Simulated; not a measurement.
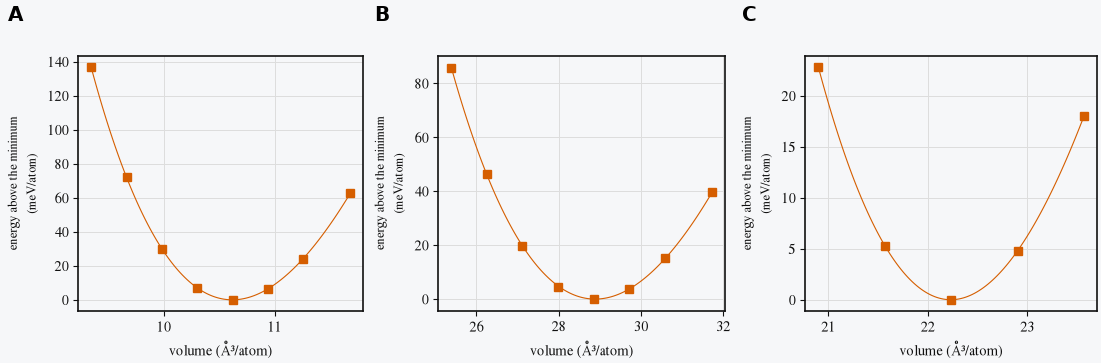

Each panel shows the energy above the minimum against volume for one of these solids: GeSb₂Te₄, R-3m (No. 166); SiNi₂, P6_3/mmc (No. 194); YIn₅Rh, P4/mmm (No. 123).

Computed with an electronic-structure code: third-order Birch-Murnaghan fit to density functional energies at scaled volumes of the given relaxed cell, shape and atoms relaxed at each volume (as far as symmetry leaves them free); energies count from the fitted minimum; plane waves with PAW datasets, Γ-centred k mesh. Level: PBEsol, no spin polarisation.

> Which panel belongs to which solid?

A is SiNi₂ (energy above the minimum from 0.0 meV/atom to 136.7 meV/atom, V0 10.62 Å³/atom, B0 225 GPa); B is GeSb₂Te₄ (energy above the minimum from −0.1 meV/atom to 85.8 meV/atom, V0 28.89 Å³/atom, B0 52.8 GPa); C is YIn₅Rh (energy above the minimum from 0.0 meV/atom to 22.8 meV/atom, V0 22.23 Å³/atom, B0 80.7 GPa).

For SiNi₂, limits of the calculation: no spin polarisation, a magnetic state may lie lower.

Run times: 20 of the runs behind this (inputs of 6 to 7 atoms) needed 21 s to 2.1 min of wall time each (median 65 s), on 1 to 2 threads of AMD EPYC 9R45 (Zen 5) or Arm Neoverse V2. The hosts were shared, so the times are rough. The program was a development build.
